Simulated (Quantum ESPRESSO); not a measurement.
## In2Pt: 7 runs along one coordinate

System: In2Pt (Fm-3m, 3 atoms in the cell).
Method: Kohn-Sham DFT of a periodic cell, PBE, SSSP 1.3 efficiency PBE, no spin polarisation (Quantum ESPRESSO 7.5).

The 7 runs differ only in the geometry, by an even scaling of the cell at fixed fractional positions. The structure derives from an entry of the Crystallography Open Database.

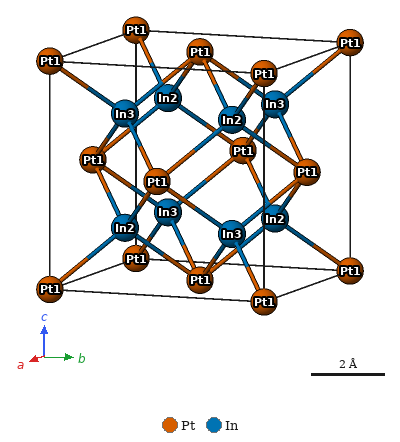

Figure 1. The structure of run 4 (ball-and-stick view of the cell 4 times as large as that of the calculation, set on its symmetry axes, seen slightly off an axis; atoms are numbered from 1 in the order of the input).

**The input of run 4**
```
&CONTROL
  calculation = 'scf'
  prefix = 'pwscf'
  outdir = './tmp'
  pseudo_dir = './pseudo'
  tprnfor = .true.
  tstress = .true.
  disk_io = 'low'
/
&SYSTEM
  ibrav = 0
  nat = 3
  ntyp = 2
  ecutwfc = 55
  ecutrho = 440
  nbnd = 30
  occupations = 'smearing'
  smearing = 'fd'
  degauss = 0.00367493
/
&ELECTRONS
  conv_thr = 6d-10
  electron_maxstep = 120
  mixing_beta = 0.5
/
ATOMIC_SPECIES
Pt   195.0840 pt_pbe_v1.4.uspp.F.UPF
In   114.8180 In.pbe-dn-rrkjus_psl.0.2.2.UPF
CELL_PARAMETERS angstrom
   0.0000000000    3.1820000000    3.1820000000
   3.1820000000    0.0000000000    3.1820000000
   3.1820000000    3.1820000000    0.0000000000
ATOMIC_POSITIONS crystal
Pt     0.0000000000    0.0000000000    0.0000000000
In     0.7500000000    0.7500000000    0.7500000000
In     0.2500000000    0.2500000000    0.2500000000
K_POINTS automatic
7 7 7 0 0 0
```

**File pp_density.in of run 4**
```
&INPUTPP
  prefix = 'pwscf'
  outdir = './tmp'
  filplot = 'density.dat'
  plot_num = 0
/
&PLOT
  nfile = 1
  filepp(1) = 'density.dat'
  iflag = 3
  output_format = 6
  fileout = 'density.cube'
/
```

**File pp_potential.in of run 4**
```
&INPUTPP
  prefix = 'pwscf'
  outdir = './tmp'
  filplot = 'potential.dat'
  plot_num = 11
/
&PLOT
  nfile = 1
  filepp(1) = 'potential.dat'
  iflag = 3
  output_format = 6
  fileout = 'potential.cube'
/
```

Command:
```bash
OMP_NUM_THREADS=1 pw.x -in pw.in > pw.out
OMP_NUM_THREADS=1 pp.x -in pp_density.in > pp_density.out
OMP_NUM_THREADS=1 pp.x -in pp_potential.in > pp_potential.out
```

Run 2 has the same physical settings and fractional positions; its lattice vectors (Å) are:
```
   0.000000    3.138995    3.138995
   3.138995    0.000000    3.138995
   3.138995    3.138995    0.000000
```

**Results, with one run withheld**

```csv
run,volume per atom (Å³),"free energy per atom, from the lowest run given (meV)",pressure (GPa)
1,20.190,98.44,14.33
2,20.620,?,?
3,21.049,38.15,8.15
4,21.479,19.52,5.57
5,21.908,7.42,3.27
6,22.338,1.15,1.24
7,22.767,0.00,−0.56
```

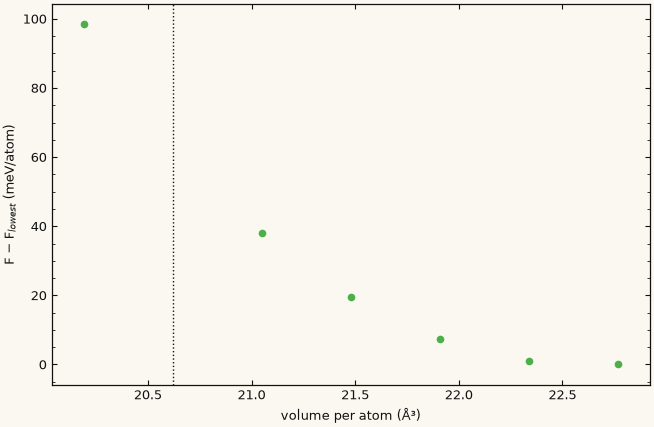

Figure 2. Free energy per atom of the runs given; the dotted line marks run 2.

What should run 2 give?

A cubic polynomial in V^(−2/3) (the Birch–Murnaghan form), fitted to the 6 runs given, misses them by at most 0.01 meV per atom. With x = V^(−2/3) − 0.12896 Å⁻², it reads F = 15.689 + 7902.1 x + 1.0044e+06 x² + 4.8703e+06 x³ (meV per atom). At run 2 it gives 64.11 meV per atom, and the run itself gives 64.16. The slope of the fit gives a pressure −dF/dV of 11.18 GPa there, and the run prints 11.06 GPa. The two needn't agree exactly: the fit is approximate, and the printed stress carries an error of its own. The fit has its minimum at 22.653 Å³ per atom, where V d²F/dV² gives 92.7 GPa: the bulk modulus at this level, since symmetry fixes the shape and the positions.

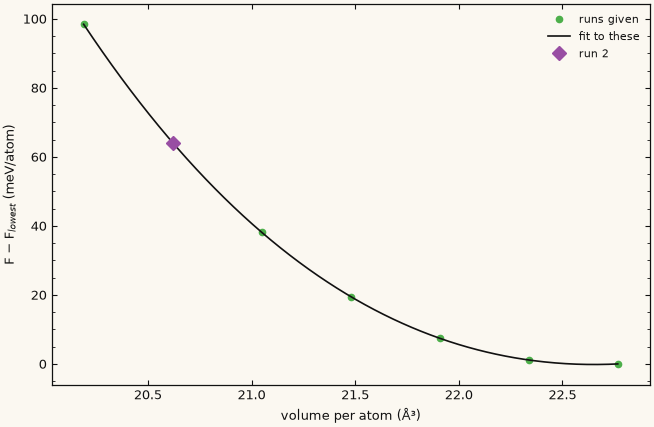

Figure 3. The fit and the withheld run.

**Some lines of the output (run 2)**
```
[...]
     total energy              =    -500.37962130 Ry
     total energy              =    -500.46584512 Ry
     total energy              =    -500.46800979 Ry
     total energy              =    -500.46826573 Ry
     total energy              =    -500.46837976 Ry
     total energy              =    -500.46840113 Ry
     total energy              =    -500.46840414 Ry
     total energy              =    -500.46840473 Ry
     total energy              =    -500.46840476 Ry
     the Fermi energy is    14.0218 ev
!    total energy              =    -500.46840476 Ry
     The total energy is F=E-TS. E is the sum of the following terms:
     Computing stress (Cartesian axis) and pressure
          total   stress  (Ry/bohr**3)                   (kbar)     P=      110.60
```

Notes on the run: negative rho. Spin–orbit coupling is left out, which matters for Pt.

Timing: 7 timed runs behind this (PBE single point; inputs of 3 atoms) took 39 to 56 s of wall time each (median 52 s), on one thread of Arm Neoverse V2. The hosts were shared, so the times are rough.
